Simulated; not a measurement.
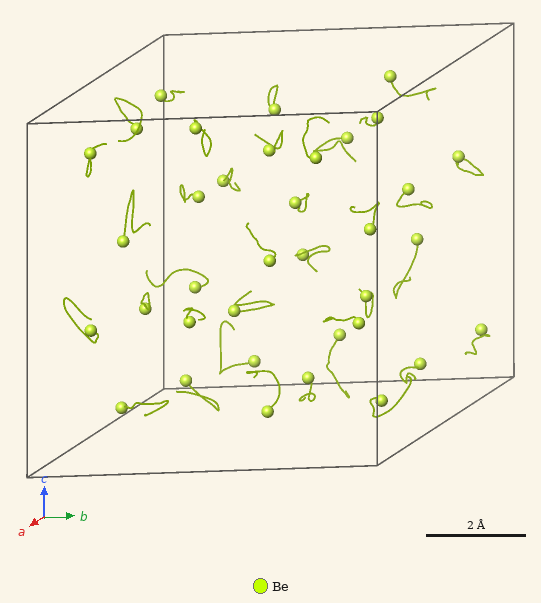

A Born-Oppenheimer molecular dynamics run of a 36-atom cell of Be, 90 fs long. It starts from the last geometry of an earlier run, with fresh velocities. Lines trace each atom's path, in the colour of its element; spheres stand at the starting positions. Seen slightly off an axis in the simulation cell.

These are results of an electronic-structure code, DFT PBEsol, scalar-relativistic, plane waves, PAW, not measurements. Run with plane-wave cutoff 420 eV; k-point mesh 2 × 2 × 2; Fermi-Dirac smearing 0.3 eV; volume 1.1 times that of the reference cell; Langevin thermostat (NVT); set temperature 2800 K, then to 300 K over 60 steps, then to 300 K over 20 steps; time step 1.12 fs; friction 0.02 per fs.

The input:
```yaml
crystal:
  lattice:
    - [7.181263, 0.0, 0.0]
    - [-3.590632, 6.219156, 0.0]
    - [0.0, 0.0, 7.484237]
  atoms:
    - { symbol: Be, position: [0.13782751, 0.31262538, 0.10211875] }
    - { symbol: Be, position: [0.20697715, 0.17015442, 0.33360087] }
    - { symbol: Be, position: [0.087332, 0.20387625, 0.60284046] }
    - { symbol: Be, position: [0.23462082, 0.0834089, 0.88476687] }
    - { symbol: Be, position: [0.13611465, 0.55558348, 0.16812854] }
    - { symbol: Be, position: [0.19780316, 0.47427167, 0.41260374] }
    - { symbol: Be, position: [0.06232907, 0.54829656, 0.70632652] }
    - { symbol: Be, position: [0.32174532, 0.44247096, 0.85520152] }
    - { symbol: Be, position: [0.11222908, 0.9506733, 0.16332295] }
    - { symbol: Be, position: [0.13848348, 0.77747786, 0.43144864] }
    - { symbol: Be, position: [0.1315492, 0.89322891, 0.65942901] }
    - { symbol: Be, position: [0.25964017, 0.74822523, 0.923094] }
    - { symbol: Be, position: [0.40597883, 0.22187295, 0.11783035] }
    - { symbol: Be, position: [0.5531493, 0.16313876, 0.35981667] }
    - { symbol: Be, position: [0.43139175, 0.26779758, 0.64222684] }
    - { symbol: Be, position: [0.54035578, 0.13360364, 0.86634752] }
    - { symbol: Be, position: [0.49254216, 0.60440317, 0.13433981] }
    - { symbol: Be, position: [0.50228989, 0.39722488, 0.33289007] }
    - { symbol: Be, position: [0.47487846, 0.56077933, 0.6262694] }
    - { symbol: Be, position: [0.6605212, 0.55928039, 0.82080079] }
    - { symbol: Be, position: [0.39156237, 0.88547258, 0.13896368] }
    - { symbol: Be, position: [0.64156097, 0.82854226, 0.39526117] }
    - { symbol: Be, position: [0.42473232, 0.86436198, 0.64167135] }
    - { symbol: Be, position: [0.59258475, 0.84180176, 0.88619492] }
    - { symbol: Be, position: [0.64337761, 0.13072886, 0.10371584] }
    - { symbol: Be, position: [0.91485083, 0.14884654, 0.38935672] }
    - { symbol: Be, position: [0.7433248, 0.17421673, 0.59727475] }
    - { symbol: Be, position: [0.94383627, 0.15868475, 0.89672344] }
    - { symbol: Be, position: [0.79901526, 0.60843852, 0.11558187] }
    - { symbol: Be, position: [0.92257, 0.43393987, 0.4056583] }
    - { symbol: Be, position: [0.87507734, 0.64436275, 0.55966927] }
    - { symbol: Be, position: [0.84163103, 0.41975226, 0.93351832] }
    - { symbol: Be, position: [0.80629964, 0.93695831, 0.13740365] }
    - { symbol: Be, position: [0.96929369, 0.93569868, 0.39709167] }
    - { symbol: Be, position: [0.80622426, 0.90387085, 0.62273609] }
    - { symbol: Be, position: [0.96334111, 0.81062276, 0.86709539] }
basis:
  ecutwfc: 420.0
kpoints:
  mp_grid: { grid: [2, 2, 2] }
hamiltonian:
  xc: pbesol
scf:
  occupations: { method: fermi_dirac, width: 0.3 }
  lower_state_search: "off"
md:
  timestep: 1.12
  n_steps: 80
  ensemble: nvt_langevin
  temperature: 2800.0
  initial_velocities: maxwell_boltzmann
  seed: 918621
  friction: 0.02
  temperature_schedule:
    - { n_steps: 60, end_temperature: 300.0 }
    - { n_steps: 20, end_temperature: 300.0 }
```

Run as
```bash
dft run input.yaml --threads 1 --pin off --max-ram 3072MiB --backend cpu --events-out ev --progress --plain --runs-dir out
```

Q: Describe the motion.

A: Root-mean-square distances from the starting positions over the second half, with the common drift of all atoms taken out: Be 0.69 Å. The run lasts only 90 fs, too short to tell vibration from diffusion. Under the programmed temperature the kinetic temperature goes from 2817 K (first eighth) to 1203 K (last eighth), with a peak of 3302 K. That is well off the final set point of 300 K. The potential energy in the second half lies on average 57.8 meV per atom below the first frame.

Limits of the set-up: the k-point mesh may be coarse for a cell with partly filled bands.

The run took 12 min on 1 thread of Arm Neoverse V1, with other jobs on the host, peak memory 0.77 GiB.
